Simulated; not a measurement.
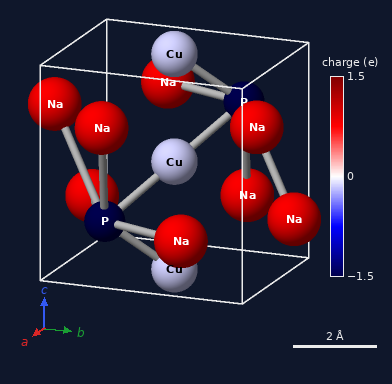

Structure drawing (ball-and-stick), viewed slightly off an axis. The frame is the simulation cell; atoms at its boundary are shown with their periodic copies. The atoms of this Na2CuP cell are coloured by their Bader charge.

Run with DFT, PAW plane waves, r2SCAN and these settings: an energy cutoff of 500 eV, k-points on a 5×5×5 grid, Fermi-Dirac smearing of 0.074 eV, no spin polarisation.

Question: Summarise the charge transfer.

Answer: Most positive: Na; most negative: P. Charges: about Na +0.8 e; Cu -0.1 e; P -1.5 e.

About the cell: it is a structure as deposited in the Crystallography Open Database, scaled to 102.0 % of the listed volume, and it is unrelaxed. It was run through an electronic-structure code as a DFT input.

Timing: the run behind this (8 atoms in its input) took 82 s (wall time) on one thread (processor not recorded). The program was a development build.
